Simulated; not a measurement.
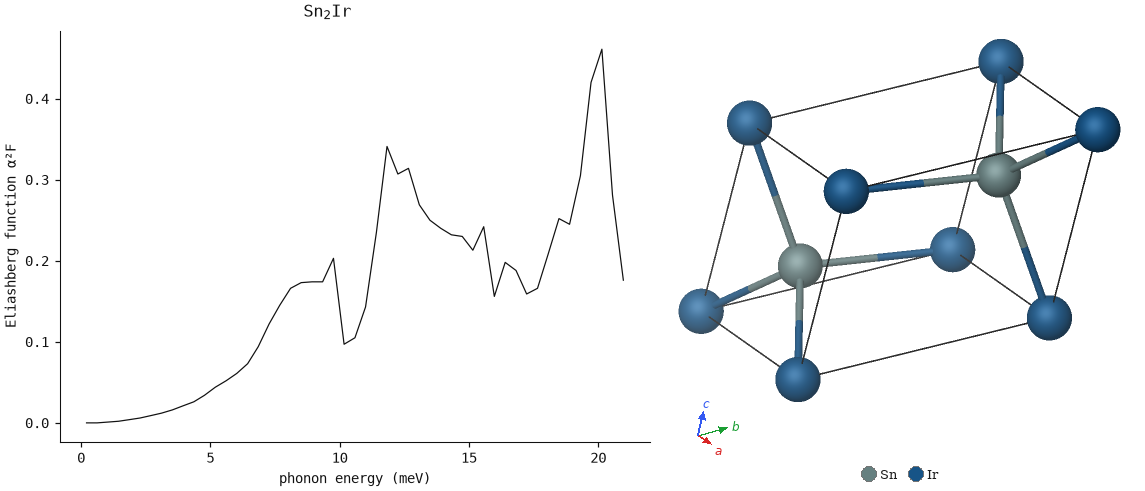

Plotted: Eliashberg function α²F against phonon energy for Sn₂Ir, space group Fm-3m (No. 225). The cell is drawn beside the plot.

Structure:
```xyz
3
Lattice="0.0000 3.2172 3.2172 3.2172 0.0000 3.2172 3.2172 3.2172 0.0000" Properties=species:S:1:pos:R:3 pbc="T T T"
Sn    1.6086    1.6086    1.6086
Sn    4.8257    4.8257    4.8257
Ir    0.0000    0.0000    0.0000
```

Computed with an electronic-structure code: plane-wave density functional theory, PAW datasets, Methfessel-Paxton smearing 0.2 eV: Eliashberg function alpha2F from a displaced supercell, averaged over each step of the axis. Level: PBE, no spin polarisation.

```csv
setting,value
PAW set,soft_2
wave cutoff,420 eV
k mesh,10×10×10
supercell,"(2, 2, 2)"
fine mesh,20×20×20
```

> Where are the peaks of the Eliashberg function, and where does it end?

The strongest peak lies near 20.1 meV, with others near 11.8, 12.7 and 18.5 meV; the spectrum ends near 21.2 meV.

Note: no spin-orbit coupling, which matters for these elements; not converged in the fine mesh; small supercell, couplings not converged in it.

Time and hardware: the PBE phonon run behind this needed 4.6 min on 8 threads of Intel Xeon at 2.5 GHz (Skylake/Cascade Lake), with a peak memory of 5.5 GiB. The command was `dft run input.yaml --threads 8 --pin off --max-ram 15360MiB --backend cpu --events-out ev --progress --plain --runs-dir out`. The host was shared with other jobs. The program was a development build.
